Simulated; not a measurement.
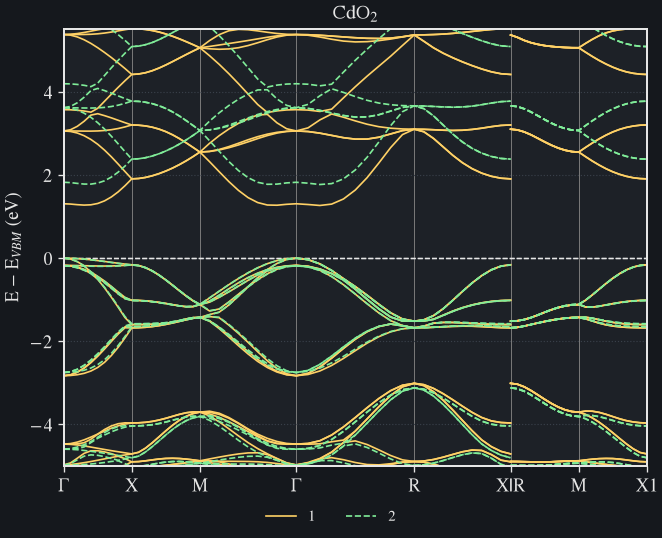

Band structures of CdO₂, space group Pa-3 (No. 205), 12 atoms in the cell, by two methods on the same cell. Each is counted from its own valence-band top.

**Which curve is which? The methods: r2SCAN, PBE.**

1 is PBE; 2 is r2SCAN. PBE gives a gap of 1.27 eV along the path and r2SCAN gives a gap of 1.77 eV along the path.

Settings. PBE: DFT PBE, scalar-relativistic, plane waves, PAW, no spin polarisation, 6×6×6 k mesh, 420 eV cutoff, Gaussian smearing of 0.02 eV. r2SCAN: DFT r2SCAN, scalar-relativistic, plane waves, PAW, no spin polarisation, 6×6×6 k mesh, 500 eV cutoff, Gaussian smearing of 0.02 eV.

Cost: of two timed runs behind this (inputs of 12 atoms), the shorter needed 1.7 min of wall time and the longer 2.9 min, on one thread of AMD EPYC (Zen 3). The hosts were shared with other jobs. The program was a development build.
